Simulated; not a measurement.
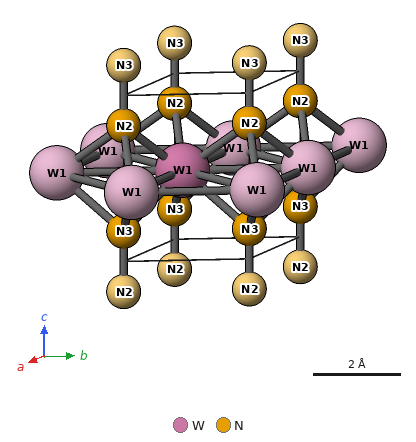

Figure 1. The structure as given in the input (ball-and-stick view of the cell of the calculation, seen slightly off an axis; neighbours outside the cell are drawn fainter; atoms are numbered from 1 in the order of the input). An atom can appear more than once, as a periodic image.

## Run report: WN2, band-structure calculation

- system: WN2 (P-6m2, 3 atoms in the cell)
- method: DFT PBE, scalar-relativistic, plane waves, PAW, no spin polarisation

The structure comes from a database or a generator, so it may or may not be a known phase. Figures and captions count atoms from 1; the log counts them from 0 in places.

What the program printed
```
scf.n_extra_bands = 7 over 12 filled bands (N_el = 24.0): the run solves 19 bands
Engine: dft, aarch64-unknown-linux-gnu
Pseudopotentials: kind: paw
Pseudopotential: W, paw, valence charge 14, recommended cutoff 420 eV (normal), W.paw
Pseudopotential: N, paw, valence charge 5, recommended cutoff 420 eV (normal), N.paw
Functional definition: PBE
  parameter kappa = 0.804
  parameter beta = 0.06672455060314922
  exchange = pbe_x(kappa = kappa, mu = beta*pi^2/3)
  correlation = pbe_c(beta = beta)
Crystal: 3 atoms, lattice volume = 28.996 Å³
Basis set: ecut = 420 eV, 565 PW (Γ), exchange–correlation on 40×40×54 points (8 copies of the dense FFT grid, shifted against one another)
Bands: 19, of which v1, the nominal top of the filled ones, is band 12 counted from 1 (11 counted from 0)
Symmetry: 12 space group operations
Space group: P-6m2 (ITA 187), of the structure as read, at distance tolerance 3.1e-5 Å
k-points: 95 of 1152 (time reversal used)
Non-local potential: W, projectors of the file, l = 0: 3, l = 1: 2, l = 2: 2, l = 3: 1
Non-local potential: N, projectors of the file, l = 0: 2, l = 1: 2, l = 2: 1
PAW form: soft (Blöchl's): semilocal exchange-correlation on the pseudo side does not see the compensation charge
PAW one-centre angular grid: W, 590 points (default); XC on 64 Gauss nodes
PAW one-centre angular grid: N, 110 points (default); XC on 64 Gauss nodes
Initial density: superposition of atomic densities (neutral atoms: chi_scale 0, normalization atom), corrected by the library's trained network
Initial wavefunctions: pseudopotential atomic-orbital guess
Functional: x = pbe(κ = 0.804, μ = 0.2195149727645171), c = pbe(β = 0.06672455060314922)
SCF iter   1: F=—  HF=-11153.614833 eV  |F-HF|=—  |Δ(HF+E_count)|=         —  Δρ=1.02e-2  dr2=1.60e-2  ethr=1.77e-3  ⟨swp⟩=6.5  Hψ=9224  notcnv=0  defer=2
preconditioner: auto → none  [insulator: Δε(μ)=1.109 eV  Ē_g=14.284 eV  σ=0.020 eV  W_gap=1.00  n_scr=8 (ndim 8)  ℏωp=27.6 eV  f_vac=0.001  D(μ)=0.00/eV (n_scr^D=0)  ε∞_Penn≈4.7]
SCF iter   2: F=—  HF=-11153.615120 eV  |F-HF|=—  |Δ(HF+E_count)|=   2.87e-4  Δρ=4.97e-3  dr2=2.98e-3  ethr=6.65e-5  ⟨swp⟩=2.0  Hψ=3045  notcnv=0  defer=185
SCF iter   3: F=—  HF=-11153.615843 eV  |F-HF|=—  |Δ(HF+E_count)|=   7.24e-4  Δρ=5.26e-4  dr2=6.04e-5  ethr=1.24e-5  ⟨swp⟩=2.2  Hψ=2215  notcnv=0  defer=185
SCF iter   4: F=—  HF=-11153.615829 eV  |F-HF|=—  |Δ(HF+E_count)|=   1.41e-5  Δρ=1.20e-4  dr2=1.26e-6  ethr=2.52e-7  ⟨swp⟩=2.0  Hψ=2253  notcnv=0  defer=185
iter 5 did not close the SCF: its close was put off for the readings that it lacked (scf_convergence_deferred on its scf_iter line)
SCF iter   5: F=-11153.615831 eV  HF=-11153.615830 eV  |F-HF|=2.34e-8  |Δ(HF+E_count)|=   1.11e-6  Δρ=2.25e-5  dr2=3.89e-8  ethr=5.25e-9  ⟨swp⟩=2.0  Hψ=2606  notcnv=0  defer=185
SCF iter   6: F=-11153.615831 eV  HF=-11153.615831 eV  |F-HF|=4.58e-10  |Δ(HF+E_count)|=   2.84e-8  Δρ=2.67e-6  dr2=8.17e-10  ethr=1.62e-10  ⟨swp⟩=10.7  Hψ=11623  notcnv=0
SCF 1 converged in 6 iterations: F = -11153.615831 eV  dr2 = 8.17e-10
  greatest PAW one-centre occupation: 1.000 electrons in one spin orbital (limit 2), on the W atom at site 0 (counted from 0), in its partial waves of l = 0
```

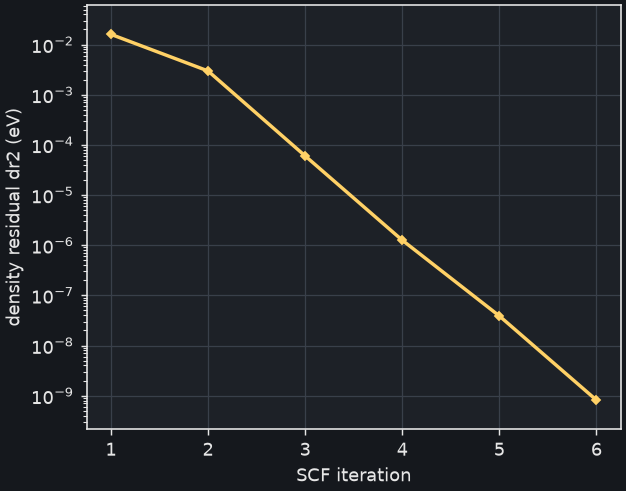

Figure 2. Convergence of the self-consistent field: density residual dr2 against the SCF iteration. The residual falls at every step.

```
NSCF: frozen V_eff on 129 k-points
NSCF: frozen V_eff on 259 k-points
SCF converged after 6 iterations
Free energy (F): -11153.615831 eV
Harris-Foulkes:  -11153.615831 eV  (|F-HF|=4.58e-10)
Internal energy: -11153.615831 eV  (E = F + TS)
E sigma→0 (E₀):  -11153.615831 eV
Fermi energy:    18.032008 eV
--- Per-component energies (eV) ---
  E_band       = -91.381621
  E_kinetic    = 714.416305
  E_local      = -1070.096731  (includes V_loc(G=0)·N_el)
  E_nonlocal   = 90.057480
  E_hartree    = 364.381749
  E_xc         = -387.158089
  E_vxc        = -391.682269  (∫ρ·V_xc dr)
  E_paw        = -8816.657642  (= ΣΔE_a)
  E_vpaw       = -162.839345  (= ΣTr[D̂ρ^β])
  E_aug_tail   = 0.000139  (compensation charges beyond the density's cutoff)
  E_ewald      = -2048.559042
  E_smearing   = -0.000000  (= −TS)
  E_closure    = -0.000000  (closes the sum)
  Σ components = -11153.615831   (vs F -11153.615831, Δ=0.00e0)
--- Forces (eV/Å), atoms counted from 1 ---
  atom   1  W     -0.00000000     0.00000000     0.00000000
  atom   2  N     -0.00000000     0.00000000     0.00009039
  atom   3  N     -0.00000000     0.00000000    -0.00009039
  max |Σ_I F_I| component: 1.42e-15 eV/Å
--- Stress (GPa, compression-positive) ---
        0.004450      -0.000000       0.000000
       -0.000000       0.004450       0.000000
        0.000000       0.000000       0.004881
  P = ⅓ Tr σ = 0.0046 GPa (0.046 kbar)
--- Band table (eV; the first three rows and the last of 95) ---
  k-point 0: bands = ["-57.2522", "-21.4780", "-21.2773", "-21.2773", "-3.1345", "5.5014", "6.3547", "11.4491", "11.4491", "15.3939", "15.3939", "16.3565", "18.8309", "18.8309", "20.9836", "21.7376", "21.7376", "25.9901", "31.5911"]
  k-point 1: bands = ["-57.2522", "-21.4833", "-21.2771", "-21.2771", "-3.0192", "4.3454", "7.6255", "11.5341", "11.5341", "15.0581", "15.0581", "16.2382", "19.1404", "19.1404", "21.0361", "21.6966", "21.6966", "25.7222", "29.6129"]
  k-point 2: bands = ["-57.2520", "-21.4962", "-21.2766", "-21.2766", "-2.7062", "3.0377", "9.2837", "11.7836", "11.7836", "14.3468", "14.3468", "15.7762", "19.6693", "19.6693", "21.2947", "21.6985", "21.6985", "25.1545", "27.6661"]
  k-point 94: bands = ["-57.1888", "-21.8899", "-21.7879", "-21.3231", "-1.7407", "3.9637", "8.7743", "10.1462", "11.4221", "13.7271", "13.8462", "17.4789", "19.0191", "19.2819", "21.8371", "23.0006", "26.3933", "28.9590", "29.1073"]
--- Löwdin populations: 3 sites ---
  site symbol       q [e]
     0      W     13.0492
     1      N      5.4147
     2      N      5.4147
  spilling = 0.005054 (of n_electrons = 24.000000)
--- Bader charges: 3 sites ---
  site symbol  charge [e]  shift [e]
     0      W      1.8170     0.0011
     1      N     -0.9085     0.0006
     2      N     -0.9085     0.0006
  estimated error of the sums over rays = 5.7e-4 e
```

File bader_charges.tsv
```
# site	symbol	x_ang	y_ang	z_ang	partial_charge_e	electrons	volume_ang3	relative_density_drop	shared_charge_e	partial_wave_shift_e
# quadrature_error_electrons = 5.7e-4
0	W	1.4627	0.8445	1.9563	1.81697	72.18303	11.19	-	1.81697	0.00113
1	N	0.0000	0.0000	3.2015	-0.90849	7.90849	8.90	-	-0.90849	0.00056
2	N	0.0000	0.0000	0.7111	-0.90848	7.90848	8.90	-	-0.90848	0.00056
```

File populations.tsv
```
# site	symbol	l	j	q
# orbitals = lowdin
# n_electrons = 24.000000
# spilling = 0.005054
0	W	0_5S	-	1.965559
0	W	0_6S	-	0.510212
0	W	1_5P	-	5.987207
0	W	2_5D	-	4.586246
1	N	0_2S	-	1.432812
1	N	1_2P	-	3.981922
2	N	0_2S	-	1.432812
2	N	1_2P	-	3.981922
```

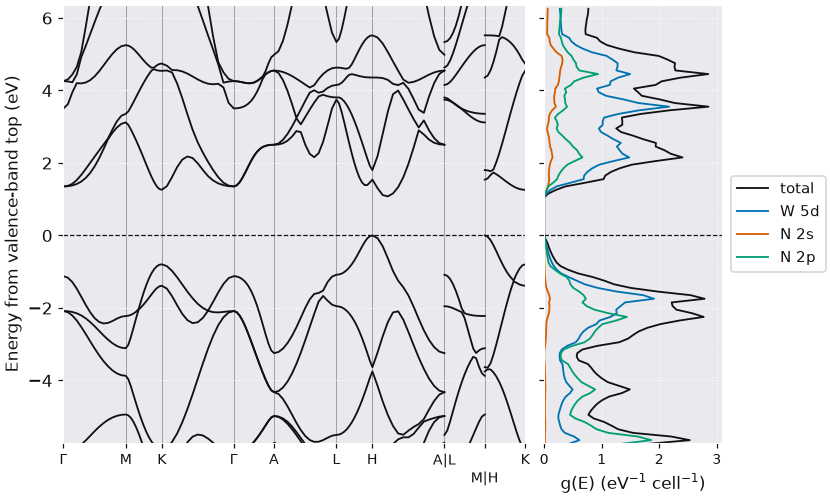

Figure 3. Band structure along Γ–M–K–Γ–A–L–H–A|L–M|H–K and density of states (projected on Löwdin-orthogonalised atomic shells), with energies from the valence-band top. There is a gap of 1.08 eV on this path, indirect, from H to between H and A.

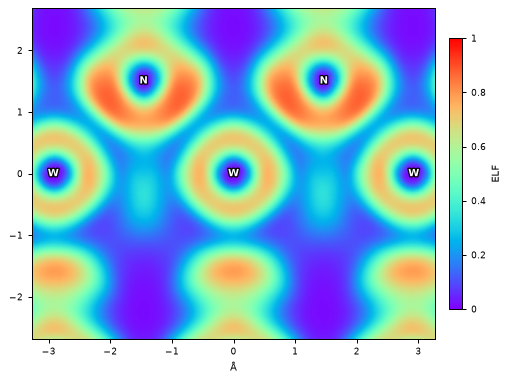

Figure 4. ELF on the (101̄) plane of the conventional cell. W–N (2.10 Å): the ELF is about 0.25 at the midpoint. W–W (2.93 Å): the ELF is about 0.30 at the midpoint. The strong features right at W lie inside the PAW spheres (semicore, d or f shells) and say nothing about bonding. The plotted fields are those of the smooth pseudo-waves, so they aren't physical inside the PAW spheres.

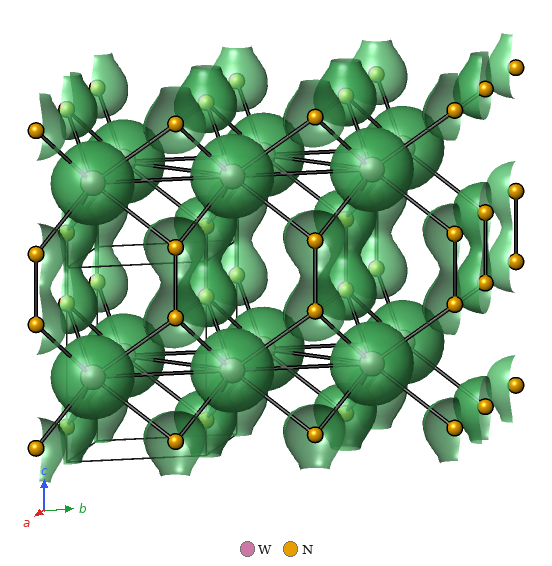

Figure 5. Isosurface of the valence pseudo-density at 1.5 e/Å³ (green), seen slightly off an axis. Sticks mark near contacts. The outline is the cell set on symmetry axes. At this value the density breaks into separate islands; it holds about 55 % of the electrons treated as valence (semicore included). It is pinched off along the W–N (2.10 Å) and W–W (2.93 Å) contacts. On the grid the lowest density along these lines, outside the cores, is 2.1 e/Å³ (N–N, 1.42 Å), 0.77 e/Å³ (W–N, 2.10 Å) and 0.33 e/Å³ (W–W, 2.93 Å).

This output came from the following input.

Input
```yaml
crystal:
  lattice:
    - [2.9253190162, 2.9e-09, 0.0]
    - [-1.4626595106, 2.5334005808, 0.0]
    - [0.0, 0.0, 3.9126082861]
  atoms:
    - { symbol: W, position: [0.6666666667, 0.3333333333, 0.5] }
    - { symbol: "N", position: [0.0, 0.0, 0.8182495062] }
    - { symbol: "N", position: [0.0, 0.0, 0.1817504938] }
basis:
  ecutwfc: 420
kpoints:
  mp_grid: { grid: [12, 12, 8] }
  band_path:
    path:
      - [[0.0, 0.0, 0.0], [0.5, 0.0, 0.0], [0.33333333, 0.33333333, 0.0], [0.0, 0.0, 0.0], [0.0, 0.0, 0.5], [0.5, 0.0, 0.5], [0.33333333, 0.33333333, 0.5], [0.0, 0.0, 0.5]]
      - [[0.5, 0.0, 0.5], [0.5, 0.0, 0.0]]
      - [[0.33333333, 0.33333333, 0.5], [0.33333333, 0.33333333, 0.0]]
    npoints: 14
hamiltonian:
  xc: pbe
scf:
  occupations: { method: gaussian, width: 0.02 }
  n_extra_bands: 7
output:
  forces: true
  stress: true
  eigenvalues: true
  populations: true
  dos: { projected: true, de: 0.02, nscf_kmesh: { grid: [18, 18, 12] } }
  bader: true
  write_density: true
  write_potential: true
  elf: true
  volumetric_format: npy
```

Command:
```bash
dft run input.yaml --threads 1 --pin off --max-ram 2560MiB --backend cpu --events-out ev --progress --plain --runs-dir out
```

Results in brief

```json
{"quantity": "outcome", "value": "converged"}
{"quantity": "space group (tolerance 0.01 Å)", "value": "P-6m2 (187)"}
{"quantity": "electrons treated", "value": "24"}
{"quantity": "free energy", "value": "−11153.6158 eV"}
{"quantity": "Fermi energy", "value": "18.032 eV"}
{"quantity": "gap on the k-point mesh", "value": "1.11 eV"}
{"quantity": "gap on the band path", "value": "1.08 eV"}
{"quantity": "pressure", "value": "0.00 GPa"}
{"quantity": "largest force (length of the vector)", "value": "under 0.001 eV/Å"}
{"quantity": "hardware", "value": "1 thread of Arm Neoverse V2, 24 GiB of memory available, shared host"}
{"quantity": "wall time", "value": "35 s"}
{"quantity": "peak memory", "value": "0.34 GiB"}
```

Spin–orbit coupling is left out, which matters for W.
